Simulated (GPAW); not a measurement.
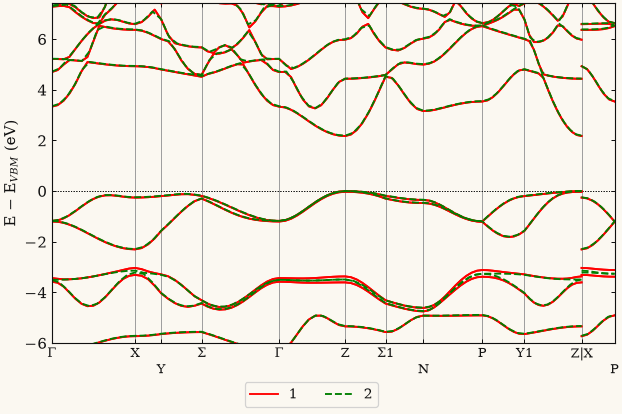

Band structures of BaO2, space group I4/mmm (No. 139), 3 atoms in the primitive cell (a = 3.802 Å, c = 6.779 Å (tetragonal axes)), by two methods on the same cell. Each is counted from its own valence-band top.

Question: Which curve is which? The methods: PBE+SOC, PBE.

Answer: 1 is PBE+SOC; 2 is PBE. PBE+SOC gives a gap of 2.17 eV along the path and PBE gives a gap of 2.19 eV along the path. Spin-orbit coupling splits levels that are degenerate without it.

Settings. PBE+SOC: GPAW PAW data sets (gpaw-data 1.2.1), spin-orbit coupling, no magnetisation, 7×7×7 k mesh, 800 eV cutoff, Fermi-Dirac smearing of 0.05 eV (GPAW 26.7.0). PBE: GPAW PAW data sets (gpaw-data 1.2.1), no spin polarisation, no spin-orbit coupling, 10×10×10 k mesh, 800 eV cutoff, Fermi-Dirac smearing of 0.05 eV (GPAW).

In reduced coordinates of the cell that was run, X is (0, 0, 0.5), Y is (−0.157, 0.157, 0.5), Σ is (−0.329, 0.329, 0.329), Z is (0.5, 0.5, −0.5), Σ1 is (0.329, 0.671, −0.329), N is (0, 0.5, 0), P is (0.25, 0.25, 0.25) and Y1 is (0.5, 0.5, −0.157). Bands are joined in order of energy. The cell is at 4 GPa in PBE and 4 GPa in PBE+SOC. LDA, GGA and most meta-GGA functionals understate gaps. PBE+SOC: spin-orbit coupling was added after a scalar SCF, so levels and gaps hold it while energy, forces, pressure and moments don't. PBE+SOC: this program's spin-orbit splittings come out too wide for heavy elements.

Cost: of two timed runs behind this (PBE band structure; inputs of 3 atoms), the shorter took 2.6 min of wall time and the longer 3.5 min, on one thread of Arm Neoverse V1. The hosts were shared with other jobs, which can slow a run.
